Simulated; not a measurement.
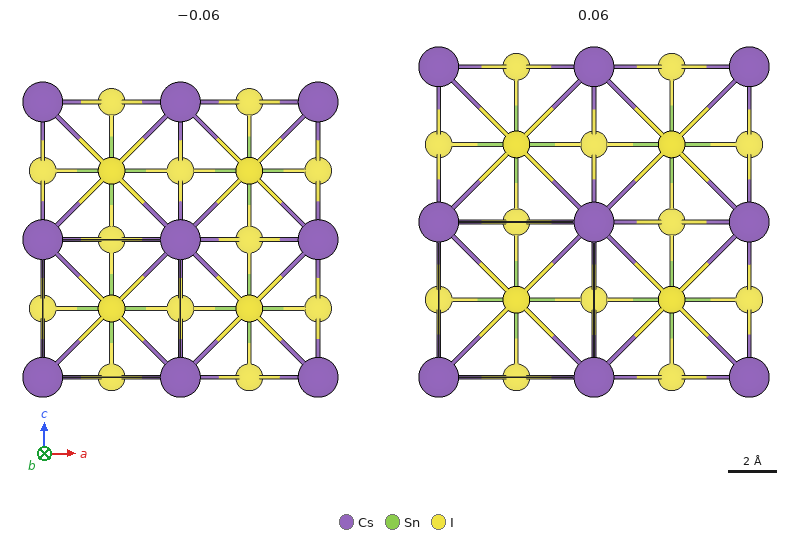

Crystalline CsSnI3 (set up in Pm-3m), under equal strain along all axes (cell held, atoms fixed by symmetry), with energies (extrapolated to zero smearing) counted from the relaxed crystal, which is the row at zero. The picture shows the first and the last member. Style: ball-and-stick. Shown: the cell of the calculation, repeated 2 × 1 × 2 with one cell outlined, along the b axis.

Computed with an electronic-structure code: DFT PBEsol, scalar-relativistic, plane waves, PAW. Settings: plane-wave cutoff 420 eV; k-point mesh 6 × 6 × 6; occupations gaussian; smearing width 0.01 eV; no spin polarisation.

```csv
strain,energy (meV/atom),a (Å)
−0.06,107.13,5.766
−0.04,44.00,5.889
−0.02,10.25,6.011
0.0,0.00,6.134
0.02,?,?
0.04,32.10,6.379
0.06,67.82,6.502
```

> Fill in the missing row.

A parabola through three neighbouring rows (0.0, 0.04, 0.06) gives, with Lagrange weights, (0.3333)(0.00) + (1.0000)(32.10) + (−0.3333)(67.82) = 9.50 meV/atom. The calculation gives 8.44 meV/atom (a = 6.257 Å). The estimate is 1.06 meV/atom too high. From the first member to the last: Cs–I 4.077 → 4.598 Å, I–Sn 2.883 → 3.251 Å.

The whole series:

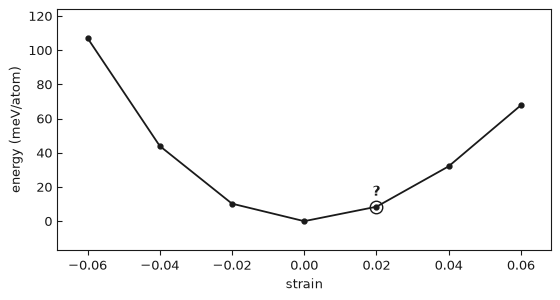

Whether another phase lies lower wasn't checked.

Cost: 7 of the runs behind this (PBEsol single point; inputs of 5 atoms) took 8.6 to 22 s of wall time each (median 17 s), on one thread of Arm Neoverse V1 or Intel Xeon Platinum 8488C (Sapphire Rapids). Launch command: `dft run input.yaml --threads 1 --pin off --max-ram 2560MiB --backend cpu --events-out ev --progress --plain --runs-dir out`. The hosts were shared with other jobs. The program was a development build.
